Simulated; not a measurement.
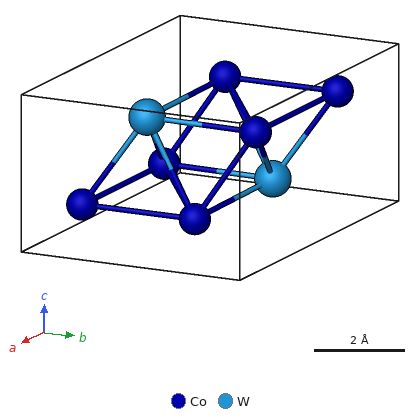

Phonons of solid Co₃W, space group P6₃/mmc (No. 194), at the zone centre. The picture is a ball-and-stick view of the cell of the calculation, seen from a free direction.

The calculation used DFT PBEsol, scalar-relativistic, plane waves, PAW.

The input:
```yaml
crystal:
  lattice:
    - [5.0453396565, 0.0, 0.0]
    - [-2.5226698282, 4.3693923132, 0.0]
    - [0.0, 0.0, 4.0417315963]
  atoms:
    - { symbol: Co, position: [0.8384205188, 0.6768410376, 0.25], spin: 0.17 }
    - { symbol: Co, position: [0.1615794812, 0.8384205188, 0.75], spin: 0.17 }
    - { symbol: Co, position: [0.3231589624, 0.1615794812, 0.25], spin: 0.17 }
    - { symbol: Co, position: [0.1615794812, 0.3231589624, 0.75], spin: 0.17 }
    - { symbol: Co, position: [0.8384205188, 0.1615794812, 0.25], spin: 0.17 }
    - { symbol: Co, position: [0.6768410376, 0.8384205188, 0.75], spin: 0.17 }
    - { symbol: W, position: [0.3333333333, 0.6666666667, 0.25], spin: -0.05 }
    - { symbol: W, position: [0.6666666667, 0.3333333333, 0.75], spin: -0.05 }
basis:
  ecutwfc: 420
kpoints:
  mp_grid: { grid: [12, 12, 10] }
hamiltonian:
  xc: pbesol
scf:
  occupations: { method: gaussian, width: 0.2 }
output:
  eigenvalues: true
  populations: true
magnetization:
  spin_polarized: true
phonons:
  method: dfpt
  eigenvectors: true
```

Launched with:
```bash
dft run input.yaml --threads 4 --pin off --max-ram 12288MiB --backend cpu --events-out ev --progress --plain --runs-dir out
```

The frequencies depend somewhat on the k-mesh and the smearing.

### Which optical modes does it have, at what frequencies, and is it stable there?

The calculation's cell holds 8 atoms, so there are 21 optical modes, in 14 levels. The optical modes span 3E₂g + 2B₁g + A₂u + 2E₁u + A₂g + E₁g + B₁u + E₂u + B₂u + A₁g. No level is unstable.

| level | symmetry | frequency (cm⁻¹) | activity |
| --- | --- | --- | --- |
| 1 | E₂g | 111 | Raman-active |
| 2 | B₁g | 118 | silent |
| 3 | A₂u | 186 | infrared-active |
| 4 | E₁u | 199 | infrared-active |
| 5 | A₂g | 199 | silent |
| 6 | E₂g | 217 | Raman-active |
| 7 | E₁g | 218 | Raman-active |
| 8 | B₁u | 268 | silent |
| 9 | E₁u | 272 | infrared-active |
| 10 | E₂u | 280 | silent |
| 11 | E₂g | 280 | Raman-active |
| 12 | B₂u | 297 | silent |
| 13 | A₁g | 302 | Raman-active |
| 14 | B₁g | 308 | silent |

In this calculation the crystal has no gap, so free carriers would screen its infrared response.

The modes drawn as arrows (one member of each degenerate set), 6 of the levels:

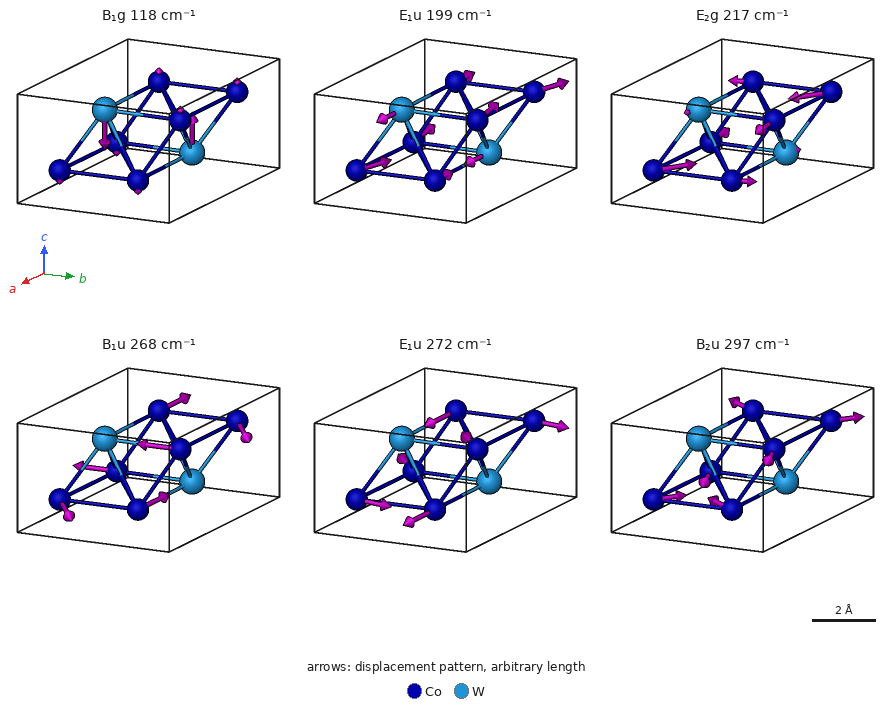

The PBEsol phonon run behind this took 17 min on 4 threads of Intel Xeon Platinum 8488C (Sapphire Rapids), with a peak memory of 7.6 GiB. The host was shared, so the time is rough. The program was a development build.
